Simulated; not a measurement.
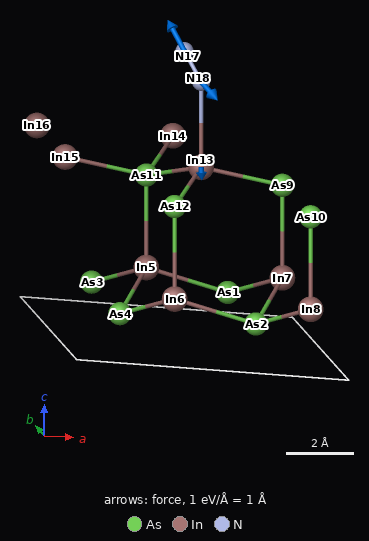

Starting geometry of a slab of composition In4As4N (cut from the F-43m phase) with the computed forces as blue arrows. A ball-and-stick model of the cell of the calculation, outlined in the plane, without the vacuum (origin shifted), seen slightly off an axis.

Case: 1 N2 a cell, tilted, over a top In site. The slab is the (1 1 1) face of InAs with N2 on it. 8 atoms are held fixed.

Level of theory: DFT PBE+D3(BJ), scalar-relativistic, plane waves, PAW. Set-up: plane-wave cutoff 420 eV; k-point mesh 3 × 3 × 1; occupations gaussian; smearing width 0.1 eV; no spin polarisation; dipole correction; atoms relaxed in a fixed cell; force threshold 0.04 eV/Å; at most 100 steps.

**What follows when this structure is relaxed?**

It isn't relaxed: the largest force vector, on N17, is 1.13 eV/Å. The final displacements have little in common with the starting forces (cosine between the two patterns 0.10). After 13 accepted moves (17 points after the start) the energy has fallen by 0.107 eV per cell of the calculation. Largest force component: 0.85 eV/Å at the start, 0.026 eV/Å at the end. The line search rejected the trial step at point 16 of the run, counted from 0. 3 steps only repeated the SCF at the same geometry. The forces were under the threshold at step 4, but the run went on from there. The largest move is that of N17, 1.11 Å at 74° to the normal (+c side). By element the largest moves are N 1.11 Å, In 0.12 Å, As 0.04 Å. The cell doesn't change. Among the contacts that change: In13–N18 2.640 → 3.450 Å, In5–As11 2.857 → 2.852 Å. Among the angles between lasting bonds that change: In7–As9–In13 105.0° → 101.7°, As9–In13–As12 113.6° → 116.2°, As9–In16–As12 113.6° → 111.0°. The run took 6.2 min on 4 threads of Intel(R) Xeon(R) 6975P-C (Granite Rapids) (shared host), peak memory 4.2 GiB.
